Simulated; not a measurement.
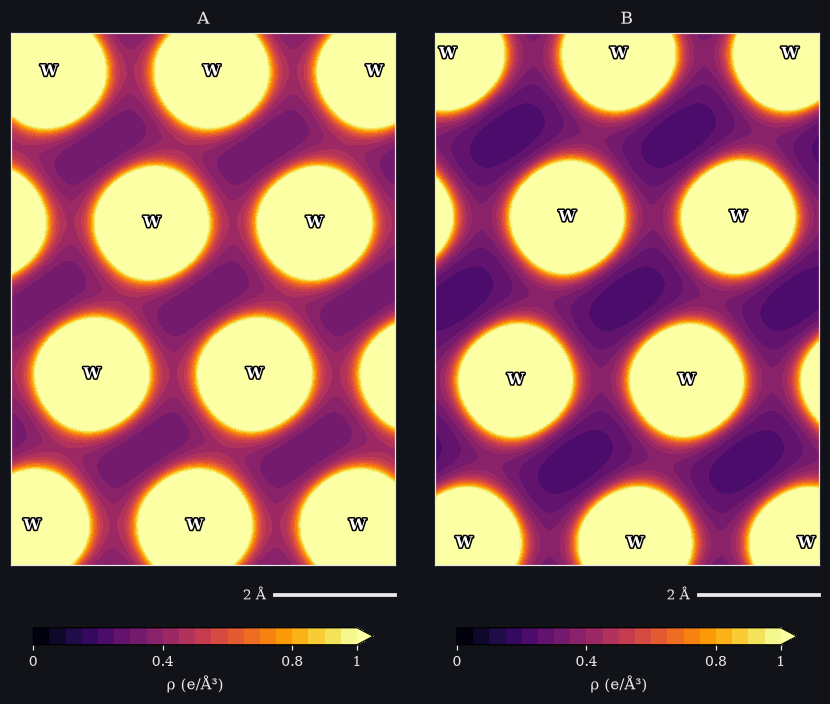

W. The valence pseudo-density of two cells that differ in size and shape, on the (011̄) plane of each (indices in the axes of the calculation cell), at one length scale and on one colour scale: B has 17.5 Å³ an atom and A 15.1.

Space group I4/mmm.

Method: DFT PBEsol, scalar-relativistic, plane waves, PAW.

Core electrons are frozen (PAW), and the valence fields are smoothed inside the atomic spheres.

The larger cell:

```
W
1.0
    -1.67717    1.67717    1.55737
     1.67717   -1.67717    1.55737
     1.67717    1.67717   -1.55737
W
1
Direct
  0.00000 0.00000 0.00000
```

The smaller cell: a = 2.699 Å, b = 2.699 Å, c = 2.699 Å, α = 111.59°, β = 111.59°, γ = 105.32°.

**What does the compression do to the bonding and the properties?**

From the larger cell to the smaller, W–W goes from 2.84 to 2.70 Å, and the density at its midpoint from 0.37 to 0.44 e/Å³; the pressure goes from −28 to 15 GPa.

Of two timed runs behind this (PBEsol single point), the shorter took 5.1 s of wall time and the longer 5.5 s, on one thread of Intel Xeon Platinum 8488C (Sapphire Rapids). The hosts were shared with other jobs. The program was a development build.
